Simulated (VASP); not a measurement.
## A series of single points on CoS

System: CoS (P6₃/mmc, 4 atoms in the cell).
Method: Kohn-Sham DFT of a periodic cell, PBE, VASP PAW PBE potentials, recommended, spin-polarised (VASP 6.6.1).

The 7 runs differ only in the geometry, by an even scaling of the cell at fixed fractional positions. The structure derives from an entry of the Crystallography Open Database.

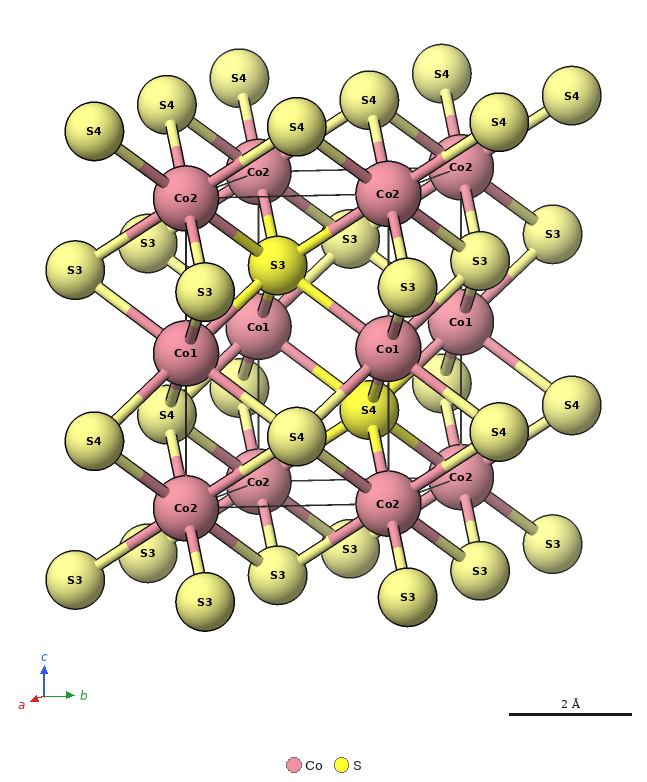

Figure 1. The structure of run 4 (ball-and-stick view of the cell of the calculation, seen slightly off an axis; neighbours outside the cell are drawn fainter; atoms are numbered from 1 in the order of the input).

## INCAR of run 4
```
SYSTEM = CoS
PREC = Accurate
ENCUT = 520
EDIFF = 1E-7
ISMEAR = -1
SIGMA = 0.05
LREAL = .FALSE.
LASPH = .TRUE.
NELM = 150
ALGO = Normal
ISIF = 2
LWAVE = .FALSE.
LCHARG = .FALSE.
ISPIN = 2
MAGMOM = 2 2 0 0
LORBIT = 11
LMAXMIX = 4
GGA = PE
NBANDS = 27
```

## KPOINTS of run 4
```
regular mesh
0
G
  9 9 5
  0 0 0
```

## POSCAR of run 4
```
CoS
1.0
    3.3770000000      0.0000000000      0.0000000000
   -1.6885000000      2.9245677886      0.0000000000
    0.0000000000      0.0000000000      5.1500000000
Co S
2 2
Direct
    0.0000000000      0.0000000000      0.5000000000
    0.0000000000      0.0000000000      0.0000000000
    0.6666666667      0.3333333333      0.7500000000
    0.3333333333      0.6666666667      0.2500000000
```

Command:
```bash
cat potpaw_PBE.64/Co/POTCAR potpaw_PBE.64/S/POTCAR > POTCAR
mpirun -np 1 vasp_std > vasp.out
```

Run 2 has the same physical settings and fractional positions; its lattice vectors (Å) are:
```
   3.331359    0.000000    0.000000
  -1.665680    2.885042    0.000000
   0.000000    0.000000    5.080397
```

## Results, with one run withheld

```tsv
run	volume per atom (Å³)	free energy per atom, from the lowest run given (meV)	pressure (GPa)
1	11.953	10.86	7.21
2	12.207	?	?
3	12.461	0.00	−0.17
4	12.716	2.70	−3.25
5	12.970	10.01	−5.99
6	13.224	21.41	−8.41
7	13.479	36.43	−10.56
```

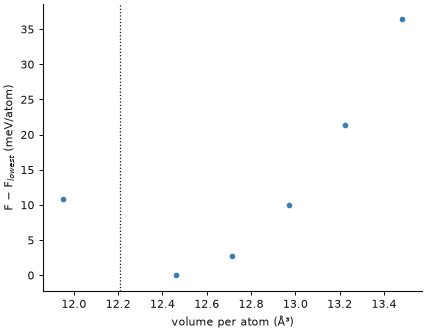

Figure 2. Free energy per atom of the runs given; the dotted line marks run 2.

What should run 2 give?

A cubic polynomial in V^(−2/3) (the Birch–Murnaghan form), fitted to the 6 runs given, misses them by at most 0.01 meV per atom. With x = V^(−2/3) − 0.18290 Å⁻², it reads F = 4.2468 − 2609.5 x + 3.9622e+05 x² + 1.0775e+06 x³ (meV per atom). At run 2 it gives 2.49 meV per atom, and the run itself gives 2.50. The slope of the fit gives a pressure −dF/dV of 3.35 GPa there, and the run prints 3.30 GPa. The two needn't agree exactly: the fit is approximate, and the printed stress carries an error of its own. The fit has its minimum at 12.451 Å³ per atom, where V d²F/dV² gives 161 GPa. Cell shape and fractional positions are held, so this is the stiffness under even scaling; the relaxed bulk modulus wasn't computed.

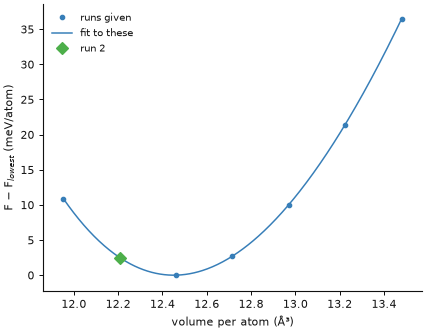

Figure 3. The fit and the withheld run.

## OSZICAR and lines of OUTCAR (run 2)
```
N       E                     dE             d eps       ncg     rms          rms(c)
DAV:   1     0.211546168847E+03    0.21155E+03   -0.12897E+04  3920   0.126E+03
DAV:   2    -0.611094406459E+01   -0.21766E+03   -0.19993E+03  4030   0.286E+02
DAV:   3    -0.244828123490E+02   -0.18372E+02   -0.17386E+02  4636   0.914E+01
DAV:   4    -0.250501876802E+02   -0.56738E+00   -0.56381E+00  4651   0.157E+01
DAV:   5    -0.250703400816E+02   -0.20152E-01   -0.20145E-01  5439   0.300E+00    0.231E+01
DAV:   6    -0.272160314809E+02   -0.21457E+01   -0.18590E+01  4760   0.755E+01    0.219E+01
DAV:   7    -0.234262901145E+02    0.37897E+01   -0.12632E+01  4625   0.632E+01    0.807E+00
DAV:   8    -0.234486312699E+02   -0.22341E-01   -0.64951E-01  4956   0.777E+00    0.304E+00
DAV:   9    -0.234638878535E+02   -0.15257E-01   -0.46837E-02  5888   0.188E+00    0.106E+00
DAV:  10    -0.234682840944E+02   -0.43962E-02   -0.78340E-03  5807   0.117E+00    0.501E-01
DAV:  11    -0.234697469951E+02   -0.14629E-02   -0.25899E-03  5726   0.671E-01    0.128E-01
DAV:  12    -0.234699215159E+02   -0.17452E-03   -0.44451E-04  5290   0.160E-01    0.643E-02
DAV:  13    -0.234699691648E+02   -0.47649E-04   -0.46965E-05  5676   0.750E-02    0.375E-02
DAV:  14    -0.234699873671E+02   -0.18202E-04   -0.13350E-05  5865   0.446E-02    0.259E-02
DAV:  15    -0.234699996475E+02   -0.12280E-04   -0.18847E-05  5401   0.661E-02    0.106E-02
DAV:  16    -0.234700020978E+02   -0.24503E-05   -0.63628E-06  5971   0.256E-02    0.499E-03
DAV:  17    -0.234700025541E+02   -0.45630E-06   -0.56012E-07  4984   0.755E-03    0.285E-03
DAV:  18    -0.234700028249E+02   -0.27081E-06   -0.60672E-07  4192   0.111E-02    0.144E-03
DAV:  19    -0.234700028290E+02   -0.41077E-08   -0.97262E-08  2523   0.421E-03
   1 F= -.23470003E+02 E0= -.23457898E+02  d E =-.242106E-01  mag=     0.0000
[... from OUTCAR:]
  free energy    TOTEN  =       -23.47000283 eV
  energy without entropy =      -23.44579228  energy(sigma->0) =      -23.45789755
 E-fermi :  10.5018     XC(G=0): -12.3681     alpha+bet :-16.2616
  free  energy   TOTEN  =       -23.4700028290 eV
  energy  without entropy=      -23.4457922778  energy(sigma->0) =      -23.45789755
```

Wall times with 4 atoms in the input: PBE equation of state (6 runs), 2.2 to 3 min each; PBE single point, 2.5 min. They ran on one MPI rank of Intel Xeon Platinum 8488C (Sapphire Rapids). This isn't a like-for-like benchmark. The hosts were shared with other jobs.
